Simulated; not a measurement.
## Run report: Cu, single-point calculation (part 1 of 2)

Cu (slab, 12 atoms in the cell), computed with DFT PBEsol, scalar-relativistic, plane waves, PAW, no spin polarisation.

The structure derives from a Materials Project entry. It belongs to a series of runs on one base structure; here: smearing: ['gaussian', 0.5]. Figures and captions count atoms from 1; the log counts them from 0 in places.

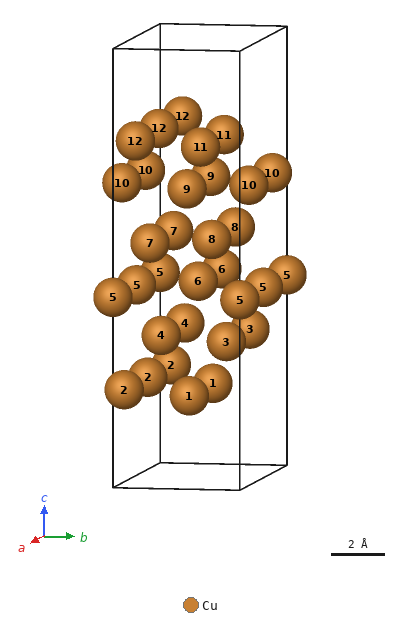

*The structure as given in the input (spheres-only view of the 2 × 1 repeat of the cell, with the vacuum cut short, seen slightly off an axis; atoms are numbered from 1 in the order of the input). An atom can appear more than once, as a periodic image.*

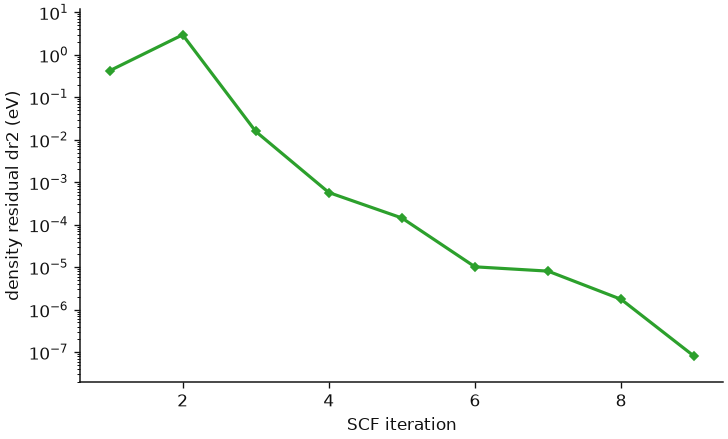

*Convergence of the self-consistent field: density residual dr2 against the SCF iteration.*

The residual comes down, with one marked jump up, by a factor of about 7, at step 2.

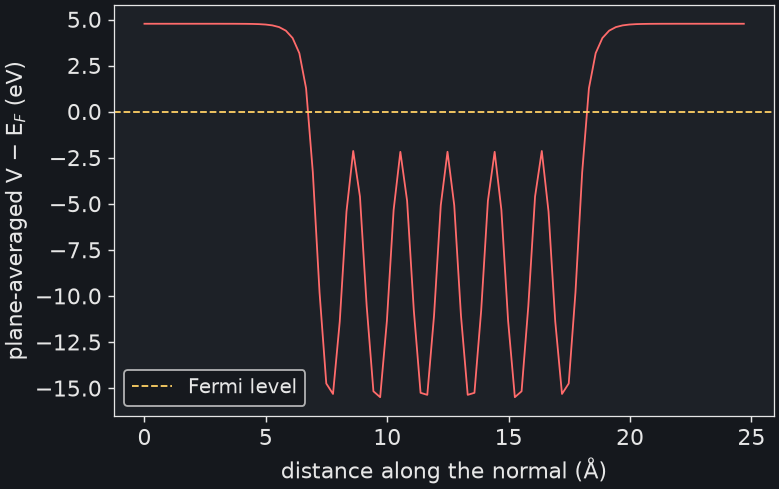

*Plane average of the electrostatic potential energy of an electron across the cell, from the Fermi level.*

The vacuum level lies 4.77 eV above the Fermi level.

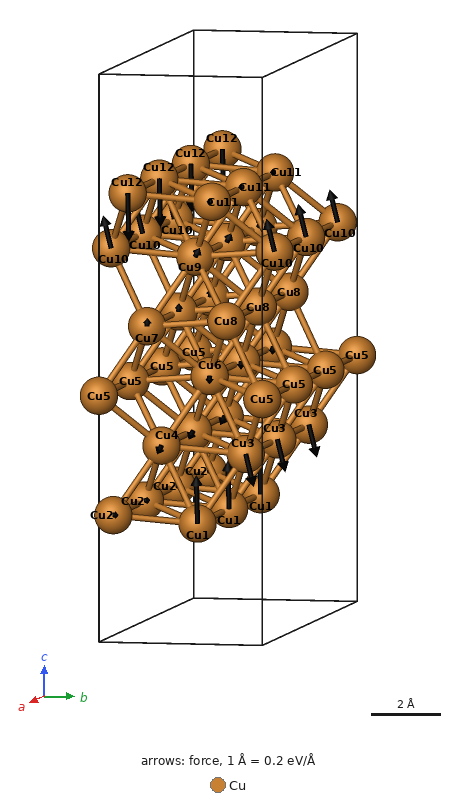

*Forces on the atoms as black arrows (ball-and-stick view of the 3 × 1 repeat of the cell, with the vacuum cut short, seen slightly off an axis; atoms are numbered from 1 in the order of the input); the smallest are left out.*

The largest act on Cu1, Cu12 (0.29 eV/Å); Cu3, Cu10 (0.20 eV/Å). The geometry is not a stationary point of this energy.

The input and output of the run follow.

Input
```yaml
crystal:
  lattice:
    - [2.5205910259, 0.0, 0.0]
    - [-1.260295513, 4.6594847538, 0.0]
    - [0.0, 0.0, 24.9640555608]
  atoms:
    - { symbol: Cu, position: [0.7804633151, 0.5609266302, 0.3004319543] }
    - { symbol: Cu, position: [0.0487531169, 0.0975062338, 0.3133073121] }
    - { symbol: Cu, position: [0.3902021258, 0.7804042516, 0.377684101] }
    - { symbol: Cu, position: [0.6584919276, 0.3169838551, 0.3905594588] }
    - { symbol: Cu, position: [0.9999409365, 0.9998818729, 0.4549362478] }
    - { symbol: Cu, position: [0.2682307382, 0.5364614765, 0.4678116055] }
    - { symbol: Cu, position: [0.6096797471, 0.2193594943, 0.5321883945] }
    - { symbol: Cu, position: [0.8779695489, 0.7559390978, 0.5450637522] }
    - { symbol: Cu, position: [0.2194185578, 0.4388371156, 0.6094405412] }
    - { symbol: Cu, position: [0.4877083596, 0.9754167192, 0.622315899] }
    - { symbol: Cu, position: [0.8291573685, 0.658314737, 0.6866926879] }
    - { symbol: Cu, position: [0.0974471703, 0.1948943405, 0.6995680457] }
basis:
  ecutwfc: 420
kpoints:
  mp_grid: { grid: [14, 8, 1] }
hamiltonian:
  xc: pbesol
scf:
  occupations: { method: gaussian, width: 0.5 }
output:
  forces: true
  stress: true
  eigenvalues: true
efield:
  axis: 3
  dipole_correction: true
  ramp_width: 0.04
```

Launch command:
```bash
dft run input.yaml --threads 2 --pin off --max-ram 5120MiB --backend cpu --events-out ev --progress --plain --runs-dir out
```

Output
```
Warning: crystal.symmetry: narrowed to the stabiliser of the k-point mesh — unitary ops 2 → 1; excluded 1 operation that carries a point of the 14×8×1 mesh (shift [0, 0, 0]) off the mesh (the run samples exactly the mesh kpoints.mp_grid names, as under crystal.symmetry.detect: false, and its converged state has the mesh's symmetry, not the crystal's; ε∞, the Born charges and the force constants of a linear response (`dielectric:` by the response, `phonons.method: dfpt`) are averaged over those of the crystal's operations that the state keeps within a tolerance, where `mesh_tensors`, `unaveraged_element` or `gamma_mean_max_change_ev_ang2` stands beside them; a row that `dielectric.field_direction` solves alone is averaged likewise, with nothing beside; a Γ-centred mesh of equal divisions is mapped onto itself by every operation and keeps the whole group, as does a half-shifted one under kpoints.further_shifts: images)
band count auto-derived: 140 (N_el = 228.0; filled up to band 114; 137 by the electrons, moments and atoms)
Engine: dft, x86_64-unknown-linux-gnu
Pseudopotentials: kind: paw
Pseudopotential: Cu, paw, valence charge 19, recommended cutoff 420 eV (normal), Cu.paw
Functional definition: PBEsol
  exchange = pbesol_x
  correlation = pbesol_c
Crystal: 12 atoms, lattice volume = 293.194 Å³
Basis set: ecut = 420 eV, 5697 PW (Γ), exchange–correlation on 36×72×360 points (8 copies of the dense FFT grid, shifted against one another)
Bands: 140, of which v1, the nominal top of the filled ones, is band 114 counted from 1 (113 counted from 0)
Symmetry: 1 space group operations
k-points: 58 of 112 (time reversal used)
Non-local potential: Cu, projectors of the file, l = 0: 3, l = 1: 2, l = 2: 3, l = 3: 1
PAW form: soft (Blöchl's): semilocal exchange-correlation on the pseudo side does not see the compensation charge
PAW frozen core: Cu, regenerated for the run's functional, and the local potential with it (the file was generated under x = pbe(κ = 0.804, μ = 0.2195149727645171), c = pbe(β = 0.06672455060314922))
PAW one-centre angular grid: Cu, 590 points (default); XC on 64 Gauss nodes
Initial density: superposition of atomic densities (neutral atoms: chi_scale 0, normalization atom), corrected by the library's trained network
Initial wavefunctions: pseudopotential atomic-orbital guess
Functional: x = pbesol(κ = 0.804, μ = 0.12345679012345678), c = pbesol(β = 0.046)
SCF iter   1: F=—  HF=-79062.887949 eV  |F-HF|=—  |Δ(HF+E_count)|=         —  Δρ=1.49e-2  dr2=4.21e-1  ethr=1.77e-3  p=0.000 e·Å  D=3.07e-12 V/Å  ΔV_dip=-0.00 eV  dr2_dipole=1.35e-8  V_vac-E_F(+/−)=4.62/4.62 eV  ⟨swp⟩=7.9  Hψ=33921  notcnv=0
efield: sawtooth ramp at fractional position 0.9800 (placed from the atoms, in the widest stretch of the axis that holds none; the zero of the levels goes with the place), width 0.0400; the density the first Hamiltonian is built on has a dipole p = 0.000 e·Å; the dipole correction subtracts the counter field D = 3.07e-12 V/Å, which shifts the + side's vacuum level by -0.00 eV against the − side's; the planar-averaged density in the ramp window peaks in size at 3.6e-5 e/Å³
preconditioner: auto → LDOS  [metal: Δε(μ)=0.008 eV  Ē_g=9.268 eV  σ=0.500 eV  W_gap=0.01  n_scr=66 (ndim 8)  ℏωp=24.9 eV  f_vac=0.501  D(μ)=4.19/eV (n_scr^D=26)  β→1.0]
SCF iter   2: F=—  HF=-79063.604045 eV  |F-HF|=—  |Δ(HF+E_count)|=   7.16e-1  Δρ=4.34e-2  dr2=2.96e0  ethr=1.85e-4  p=0.000 e·Å  D=4.17e-5 V/Å  ΔV_dip=-0.00 eV  dr2_dipole=2.54e-7  V_vac-E_F(+/−)=4.90/4.90 eV  ⟨swp⟩=3.0  Hψ=18250  notcnv=0  defer=724  recentre
SCF iter   3: F=—  HF=-79062.818063 eV  |F-HF|=—  |Δ(HF+E_count)|=   7.86e-1  Δρ=2.61e-3  dr2=1.57e-2  ethr=1.85e-4  p=0.000 e·Å  D=4.78e-6 V/Å  ΔV_dip=-0.00 eV  dr2_dipole=1.93e-7  V_vac-E_F(+/−)=4.73/4.73 eV  ⟨swp⟩=3.0  Hψ=16568  notcnv=0  defer=281
SCF iter   4: F=—  HF=-79062.814396 eV  |F-HF|=—  |Δ(HF+E_count)|=   3.67e-3  Δρ=4.54e-4  dr2=5.73e-4  ethr=6.90e-6  p=0.000 e·Å  D=3.16e-5 V/Å  ΔV_dip=-0.00 eV  dr2_dipole=2.53e-7  V_vac-E_F(+/−)=4.76/4.76 eV  ⟨swp⟩=2.9  Hψ=12795  notcnv=0  defer=9
SCF iter   5: F=—  HF=-79062.814387 eV  |F-HF|=—  |Δ(HF+E_count)|=   8.11e-6  Δρ=2.80e-4  dr2=1.44e-4  ethr=2.51e-7  p=-0.000 e·Å  D=-2.41e-5 V/Å  ΔV_dip=0.00 eV  dr2_dipole=6.91e-7  V_vac-E_F(+/−)=4.77/4.76 eV  ⟨swp⟩=2.0  Hψ=11106  notcnv=0  defer=9
SCF iter   6: F=—  HF=-79062.814377 eV  |F-HF|=—  |Δ(HF+E_count)|=   1.07e-5  Δρ=6.23e-5  dr2=1.02e-5  ethr=6.30e-8  p=0.000 e·Å  D=1.06e-5 V/Å  ΔV_dip=-0.00 eV  dr2_dipole=1.42e-8  V_vac-E_F(+/−)=4.77/4.77 eV  ⟨swp⟩=2.0  Hψ=10973  notcnv=0  defer=9
SCF iter   7: F=—  HF=-79062.814505 eV  |F-HF|=—  |Δ(HF+E_count)|=   1.29e-4  Δρ=6.11e-5  dr2=8.08e-6  ethr=4.49e-9  p=-0.000 e·Å  D=-9.80e-6 V/Å  ΔV_dip=0.00 eV  dr2_dipole=2.48e-7  V_vac-E_F(+/−)=4.77/4.77 eV  ⟨swp⟩=3.1  Hψ=17050  notcnv=0  defer=8
SCF iter   8: F=—  HF=-79062.814505 eV  |F-HF|=—  |Δ(HF+E_count)|=   6.83e-7  Δρ=2.96e-5  dr2=1.75e-6  ethr=3.54e-9  p=0.000 e·Å  D=2.42e-6 V/Å  ΔV_dip=-0.00 eV  dr2_dipole=5.79e-9  V_vac-E_F(+/−)=4.77/4.77 eV  ⟨swp⟩=2.0  Hψ=10497  notcnv=0  defer=8
SCF iter   9: F=-79062.814505 eV  HF=-79062.814504 eV  |F-HF|=4.80e-7  |Δ(HF+E_count)|=   2.18e-7  Δρ=6.25e-6  dr2=7.99e-8  ethr=4.39e-11  p=-0.000 e·Å  D=-2.13e-7 V/Å  ΔV_dip=0.00 eV  dr2_dipole=8.80e-13  V_vac-E_F(+/−)=4.77/4.77 eV  ⟨swp⟩=13.2  Hψ=48641  notcnv=0
SCF 1 converged in 9 iterations: F = -79062.814505 eV  dr2 = 7.99e-8
  greatest PAW one-centre occupation: 1.000 electrons in one spin orbital (limit 2), on the Cu atom at site 0 (counted from 0), in its partial waves of l = 0
SCF converged after 9 iterations
Free energy (F): -79062.814505 eV
Harris-Foulkes:  -79062.814504 eV  (|F-HF|=4.80e-7)
Internal energy: -79062.309357 eV  (E = F + TS)
E sigma→0 (E₀):  -79062.561931 eV
Entropy (-TS):   -0.505148 eV (-42.096 meV/atom)
Fermi energy:    5.595894 eV
Dipole field:    D = 0.000001 V/Å  (p = 0.000001 e·Å, saw-weighted, corrected)
Work function:   Φ+ = 4.7732 eV   Φ− = 4.7732 eV
Levels:          The Fermi level and band energies are counted from a zero that moves with the ramp; work functions are not
--- Per-component energies (eV) ---
  E_band       = -6834.206688
  E_kinetic    = 3603.630249
  E_local      = -535408.948529  (includes V_loc(G=0)·N_el)
  E_nonlocal   = 4706.096562
  E_hartree    = 263525.360596
  E_xc         = -1065.827571
  E_vxc        = -1381.303556  (∫ρ·V_xc dr)
  E_paw        = -19522.199230  (= ΣΔE_a)
  E_vpaw       = -5404.507940  (= ΣTr[D̂ρ^β])
  E_aug_tail   = 0.003139  (compensation charges beyond the density's cutoff)
  E_efield     = 0.000000  (sawtooth field / dipole correction)
  E_vefield    = 0.000000  (∫n·V_field dr)
  E_ewald      = 205097.101000
  E_core_change = 2.474426  (= ΣΔE_core)
  E_smearing   = -0.505148  (= −TS)
  E_closure    = -0.000000  (closes the sum)
  Σ components = -79062.814505   (vs F -79062.814505, Δ=0.00e0)
```

Run time: the PBEsol single point behind this (12 atoms in its input) took 65 s (wall time) on 2 threads of Intel Xeon 6975P-C (Granite Rapids), with a peak memory of 1.8 GiB. The host was shared, and the program was a development build.
